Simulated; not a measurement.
Given this structure:

```yaml
crystal:
  lattice:
    - [4.37000, 0.00000, 0.00000]
    - [0.00000, 4.37000, 0.00000]
    - [0.00000, 0.00000, 5.99564]
  atoms:
    - { symbol: Ga, position: [0.00000, 0.00000, 0.00000] }
    - { symbol: Sb, position: [0.50000, 0.00000, 0.25000] }
    - { symbol: Ga, position: [0.50000, 0.50000, 0.50000] }
    - { symbol: Sb, position: [0.00000, 0.50000, 0.75000] }
```

Question: Characterise the structure given above.

Answer: The compound is GaSb. It is body-centred tetragonal, space group I-4m2 (No. 119). It has 4 atoms to the cell (2 Ga, 2 Sb). The neighbours of Ga are four Sb in a tetrahedral arrangement at 2.65 Å. Sb bonds to four Ga in a tetrahedral arrangement at 2.65 Å. The bonds build a three-dimensional framework.

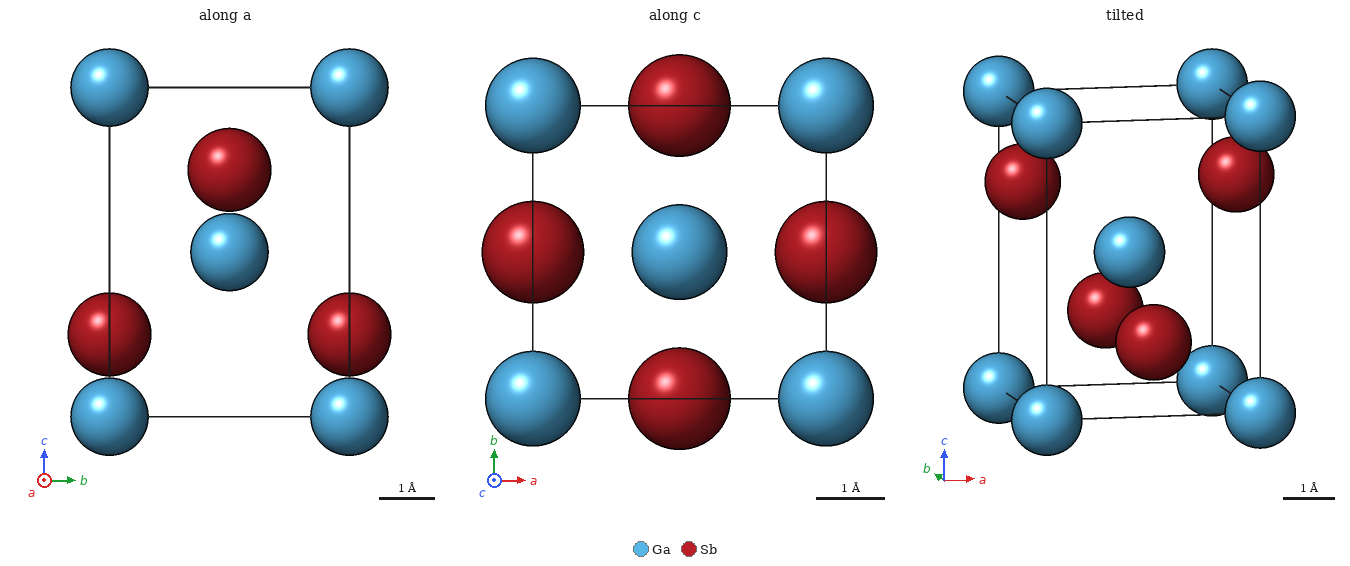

The crystal in a spheres-only representation, seen along the a axis, along the c axis and slightly off an axis. Atoms at the boundary of the conventional unit cell (the box) are drawn once for each face, edge or corner they touch.

Its origin is a structure as deposited in the Crystallography Open Database. The cell was then strained or its atoms displaced on purpose. An electronic-structure calculation with the program was run on it.

Timing: the run behind this (2 atoms in its input) took 27 s of wall time on one thread (processor not recorded). The program was a development build.
